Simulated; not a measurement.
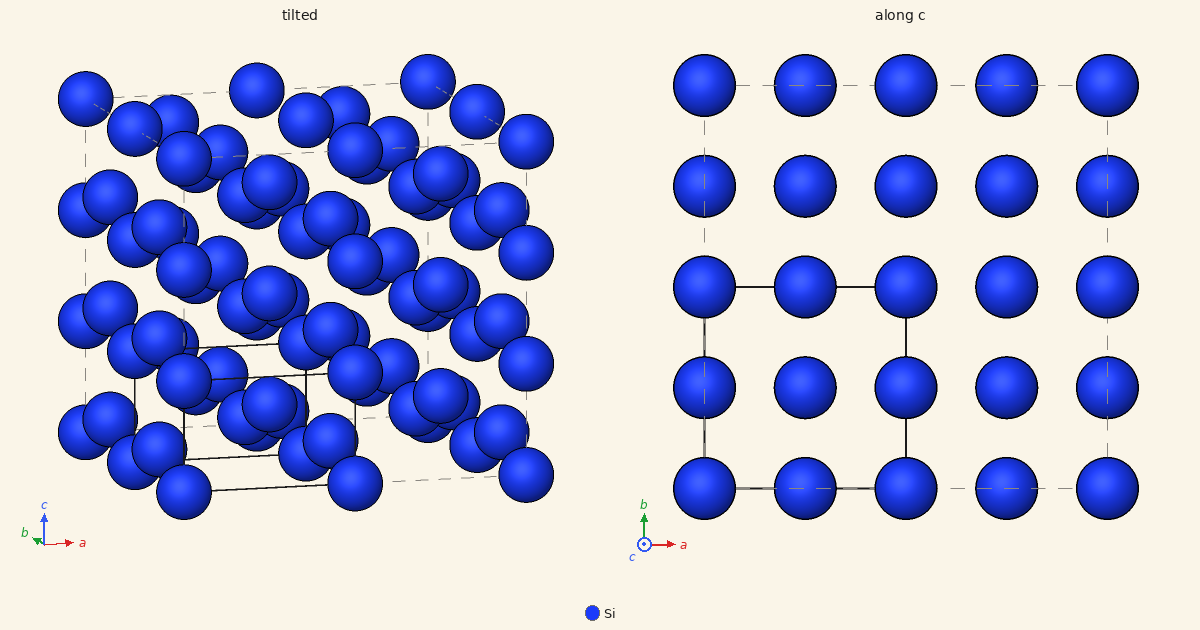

Structure drawing (spheres-only), viewed slightly off an axis and along the c axis. A 2×2×3 array of cells is drawn; the conventional unit cell has the solid edges.

The element is silicon. The atoms follow space group I4_1/amd (No. 141); the Bravais lattice is body-centred tetragonal. The cell holds four atoms. Each Si has four Si.

The initial geometry was a structure listed in the Materials Project. The cell was then strained or its atoms displaced on purpose. It was run through an electronic-structure code as a DFT input.

At this level of theory the cell isn't at rest (compressed, at 27 GPa), so its distances can differ from those at equilibrium, the more so the softer the solid.

Time and hardware: the PBEsol single point behind this (2 atoms in its input) took 5.1 s on one thread (processor not recorded). The program was a development build.
